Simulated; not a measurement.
System: IrO2.

The calculation's input:

```
crystal:
  lattice:
    - [4.6073941304, 0.0, 0.0]
    - [0.0, 4.6073941304, 0.0]
    - [0.0, 0.0, 3.2137474145]
  atoms:
    - { symbol: Ir, position: [0.0, 0.0, 0.0], spin: 0.05, spin_axis: [0.0, 0.0, 1.0] }
    - { symbol: Ir, position: [0.5, 0.5, 0.5], spin: 0.05, spin_axis: [0.0, 0.0, 1.0] }
    - { symbol: O, position: [0.3079538782, 0.3079538782, 0.0] }
    - { symbol: O, position: [0.1920461218, 0.8079538782, 0.5] }
    - { symbol: O, position: [0.6920461218, 0.6920461218, 0.0] }
    - { symbol: O, position: [0.8079538782, 0.1920461218, 0.5] }
basis:
  ecutwfc: 420
  ecutrho_ratio: 4
kpoints:
  mp_grid: { grid: [6, 6, 10] }
hamiltonian:
  xc: pbe
scf:
  occupations: { method: gaussian, width: 0.05 }
output:
  forces: true
  stress: true
  eigenvalues: true
  populations: true
  write_density: true
  write_potential: true
  elf: true
  volumetric_format: npy
magnetization:
  noncollinear: true
  spin_orbit: true
relax:
  f_tol: 0.01
  max_steps: 40
  cell: { stress_tol: 0.1, fix: [volume] }
```

Launched as:

```sh
dft run input.yaml --threads 4 --pin off --max-ram 7168MiB --backend cpu --events-out ev --progress --plain --runs-dir out
```

Below, planes, directions and counts refer to the conventional cell (a = 4.61 Å, b = 4.61 Å, c = 3.20 Å, α = 90.00°, β = 90.00°, γ = 90.00°).

The fields are those of the run's last geometry, not of the input's.

Space group P4₂/mnm; started from the IrO2 prototype; changed on purpose from its base cell (volume × 1.040); computed pressure about −9 GPa in this cell; the program warned that a starting moment wasn't kept.

All numbers below come from an electronic-structure code, DFT PBE, spin-orbit coupling, plane waves, PAW.

What will maps of the valence pseudo-density and electron localisation function show?

Answer. Ir–O (2.01 Å): ρ is about 0.86 e/Å³ halfway; the ELF peaks at about 0.85 in the valence shell of O, 0.6 Å from its nucleus, and is about 0.20 at the midpoint (no shared electron pair shows on this line).

Does the calculation give a band gap?

Answer. It has no gap at the Fermi level in this calculation; for some compounds with open d or f shells that is a failure of the functional, or of the magnetic order tried, and not a property.

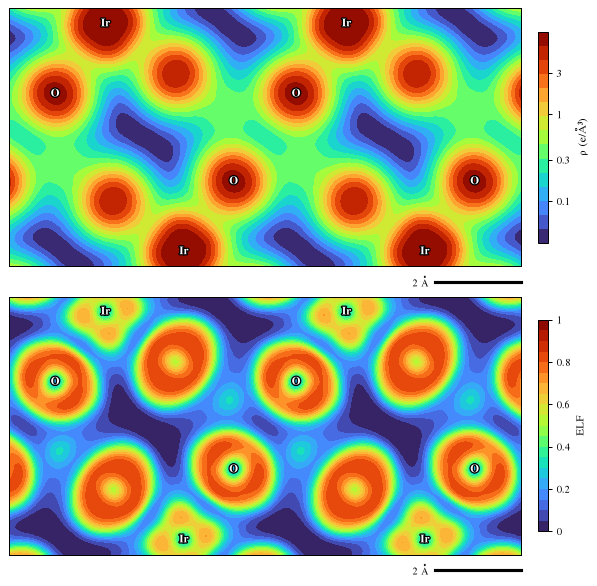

Computed valence pseudo-density and electron localisation function on the (111) plane of the conventional cell, in this order. Atoms just off the plane (O, 0.3 Å away) can leave unmarked features too.

Run time: the PBE fixed-volume relaxation with spin-orbit coupling behind this (6 atoms in its input) took 2.1 min of wall time on 4 threads of Arm Neoverse V2, with a peak memory of 0.95 GiB. The host was shared with other jobs. The program was a development build.
